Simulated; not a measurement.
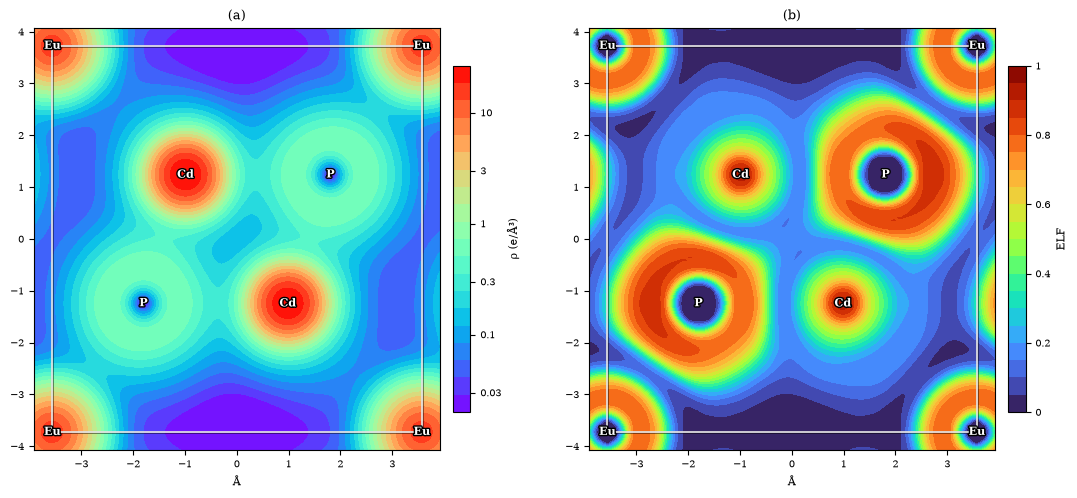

EuCd$_{2}$P$_{2}$. (a) valence pseudo-density; (b) electron localisation function on the (110) plane of the conventional cell.

Space group P-1; a cell that goes back to a database of computed crystals (as listed there, or changed since), not necessarily the ambient phase; computed pressure about −3 GPa in this cell; no Hubbard U on the f states and no spin–orbit coupling; spin-polarised.

Theory: Kohn-Sham DFT of a periodic cell, PBEsol, built-in PAW.

The density is the valence pseudo-density of a PAW calculation; it isn't the true density close to the nuclei.

Question: What does the map show?

Answer:
- The section cuts through Eu, Cd and P sites.
- Cd–P (2.61 Å): ρ at the midpoint is about 0.37 e/Å³; the ELF peaks at about 0.85 in the valence shell of P, 0.8 Å from its nucleus, and is about 0.35 at the midpoint.
- Eu–P (3.05 Å): ρ at the midpoint is about 0.19 e/Å³; the ELF peaks at about 0.85 in the valence shell of P, 0.9 Å from its nucleus, and drops to about 0.15 between the two atoms.
- Cd–P (2.79 Å): the density is about 0.27 e/Å³ at the midpoint; the ELF peaks at about 0.80 in the valence shell of P, 0.8 Å from its nucleus, and drops to about 0.15 between the two atoms.
- Between the atoms the lowest density in this plane is 0.01 e/Å³.
- The features right at Eu and Cd lie inside the PAW spheres, where the map follows smoothed inner orbitals and isn't to be read closely.

The PBEsol band structure behind this (5 atoms in its input) took 60 s of wall time on 2 threads of Arm Neoverse V1, with a peak memory of 0.92 GiB. Command: `dft run input.yaml --threads 2 --pin off --max-ram 5632MiB --backend cpu --events-out ev --progress --plain --runs-dir out`. The host was shared, so the time is rough. The program was a development build.
